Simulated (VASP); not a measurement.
**A series of single points on MgTe**

System: MgTe (P6₃mc, 4 atoms in the cell).
Method: Kohn-Sham DFT of a periodic cell, PBE, VASP PAW PBE potentials, recommended, no spin polarisation (VASP 6.6.1).

The 7 runs differ only in the geometry, by an even scaling of the cell at fixed fractional positions. The structure derives from an entry of the Crystallography Open Database.

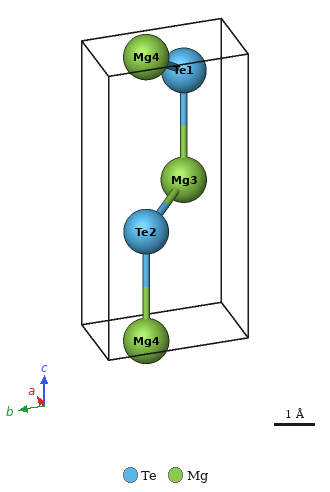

Figure 1. The structure of run 4 (ball-and-stick view of the cell of the calculation, seen at an oblique angle; atoms are numbered from 1 in the order of the input).

### INCAR of run 4
```
PREC = Accurate
ENCUT = 520
EDIFF = 1E-7
ISMEAR = -1
SIGMA = 0.05
LREAL = False
LASPH = True
NELM = 80
ALGO = Normal
ISIF = 2
LWAVE = False
LCHARG = False
GGA = PE
NBANDS = 16
```

### KPOINTS of run 4
```
regular mesh
0
Gamma
  7 7 4
```

### POSCAR of run 4
```
MgTe
1.0
    4.5200000000      0.0000000000      0.0000000000
   -2.2600000000      3.9144348251      0.0000000000
    0.0000000000      0.0000000000      7.3300000000
Te Mg
2 2
Direct
    0.6666666667      0.3333333333      0.8850000000
    0.3333333333      0.6666666667      0.3850000000
    0.6666666667      0.3333333333      0.5000000000
    0.3333333333      0.6666666667      0.0000000000
```

Command:
```bash
cat potpaw_PBE.64/Te/POTCAR potpaw_PBE.64/Mg/POTCAR > POTCAR
mpirun -np 1 vasp_std > vasp.out
```

Run 6 has the same physical settings and fractional positions; its lattice vectors (Å) are:
```
   4.579481    0.000000    0.000000
  -2.289740    3.965946    0.000000
   0.000000    0.000000    7.426458
```

### Results, with one run withheld

```tsv
run	volume per atom (Å³)	free energy per atom, from the lowest run given (meV)	pressure (GPa)	gap on the mesh (eV)
1	30.477	61.60	5.46	2.85
2	31.126	41.79	4.34	2.75
3	31.774	26.30	3.33	2.65
4	32.423	14.72	2.40	2.55
5	33.071	6.70	1.57	2.46
6	33.720	?	?	?
7	34.368	0.00	0.13	2.29
```

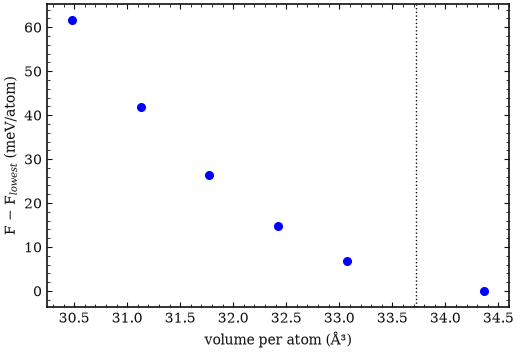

Figure 2. Free energy per atom of the runs given; the dotted line marks run 6.

Fit the runs given and predict run 6.

A cubic polynomial in V^(−2/3) (the Birch–Murnaghan form), fitted to the 6 runs given, misses them by at most 0.01 meV per atom. With x = V^(−2/3) − 0.09887 Å⁻², it reads F = 18.856 + 8408.7 x + 9.3669e+05 x² + 3.7982e+05 x³ (meV per atom). At run 6 it gives 1.88 meV per atom, and the run itself gives 1.89. The slope of the fit gives a pressure −dF/dV of 0.82 GPa there, and the run prints 0.81 GPa. The fit has no minimum inside this range. The gap on the mesh goes, without turning, from 2.85 eV in run 1 to 2.29 eV in run 7; run 6 has 2.37 eV. These are gaps of this functional on this mesh, which can miss the band edges; they aren't the measured gap.

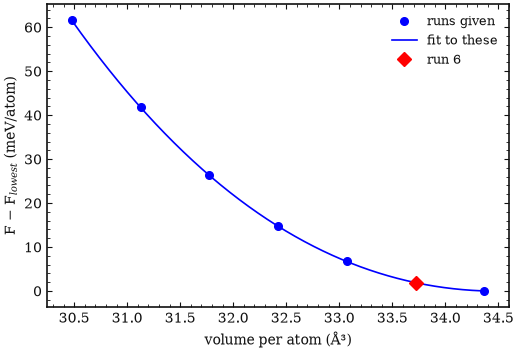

Figure 3. The fit and the withheld run.

### OSZICAR and lines of OUTCAR (run 6)
```
N       E                     dE             d eps       ncg     rms          rms(c)
DAV:   1     0.537259590537E+02    0.53726E+02   -0.50502E+03   768   0.753E+02
DAV:   2    -0.867355870284E+01   -0.62400E+02   -0.56845E+02  1080   0.113E+02
DAV:   3    -0.130895629358E+02   -0.44160E+01   -0.43961E+01  1048   0.322E+01
DAV:   4    -0.131746125779E+02   -0.85050E-01   -0.85045E-01  1048   0.532E+00
DAV:   5    -0.131751692286E+02   -0.55665E-03   -0.55664E-03  1064   0.436E-01    0.403E+00
DAV:   6    -0.128322879478E+02    0.34288E+00   -0.39723E-01   832   0.260E+00    0.269E+00
DAV:   7    -0.127854979736E+02    0.46790E-01   -0.30815E-01   976   0.229E+00    0.127E+00
DAV:   8    -0.127912161747E+02   -0.57182E-02   -0.18671E-02   848   0.685E-01    0.261E-01
DAV:   9    -0.127910054310E+02    0.21074E-03   -0.64236E-04   968   0.154E-01    0.118E-01
DAV:  10    -0.127913976482E+02   -0.39222E-03   -0.68858E-04   848   0.125E-01    0.505E-02
DAV:  11    -0.127913717410E+02    0.25907E-04   -0.55247E-05  1048   0.313E-02    0.829E-03
DAV:  12    -0.127913770922E+02   -0.53512E-05   -0.12159E-05   824   0.169E-02    0.101E-02
DAV:  13    -0.127913773128E+02   -0.22061E-06   -0.16162E-06  1032   0.599E-03    0.189E-03
DAV:  14    -0.127913773219E+02   -0.90758E-08   -0.66683E-08   728   0.135E-03
   1 F= -.12791377E+02 E0= -.12791377E+02  d E =-.962353E-10
[... from OUTCAR:]
  free energy    TOTEN  =       -12.79137732 eV
  energy without entropy =      -12.79137732  energy(sigma->0) =      -12.79137732
 E-fermi :   2.9679     XC(G=0):  -7.8384     alpha+bet : -7.8506
  free  energy   TOTEN  =       -12.7913773219 eV
  energy  without entropy=      -12.7913773218  energy(sigma->0) =      -12.79137732
```

Wall times with 4 atoms in the input: PBE single point, 42 s; PBE equation of state (6 runs), 40 to 50 s each. They ran on one MPI rank of Intel Xeon Platinum 8488C (Sapphire Rapids). This isn't a like-for-like benchmark. The hosts were shared with other jobs.
